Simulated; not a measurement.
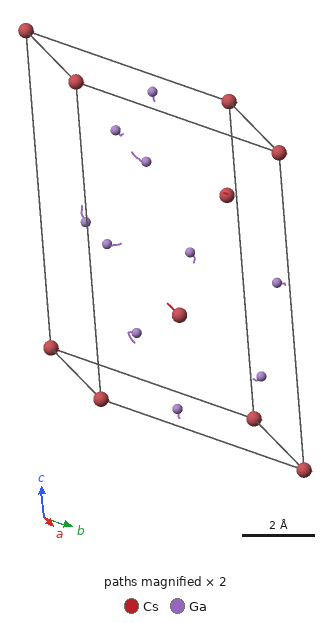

First-principles dynamics of a 12-atom cell of CsGa3 (set up in I-4m2), 60 fs long. Lines trace each atom's path, in the colour of its element; spheres stand at the starting positions. The excursions are magnified 2 times. Seen slightly off an axis in the reduced simulation cell.

These are results of DFT, PAW plane waves, LDA, not measurements. Run with plane-wave cutoff 420 eV; k-point mesh 3 × 3 × 3; cold smearing 0.15 eV; Langevin thermostat (NVT); set temperature 900 K; time step 1 fs.

Q: Describe the motion.

A: Root-mean-square distances from the starting positions over the second half, with the common drift of all atoms taken out: Ga 0.19 Å, Cs 0.13 Å. The run lasts only 60 fs, too short to tell vibration from diffusion. Over the second half the temperature averages 654 K (spread ±72 K). The potential energy still changes at the end, so equilibrium isn't shown. The potential energy in the second half lies on average 39.8 meV per atom above the first frame.

The run behind this (12 atoms in its input) took 16 min (wall time) on 2 threads of Intel Xeon Platinum 8259CL (Skylake/Cascade Lake), with a peak memory of 1 GiB. The host was shared with other jobs. The program was a development build.
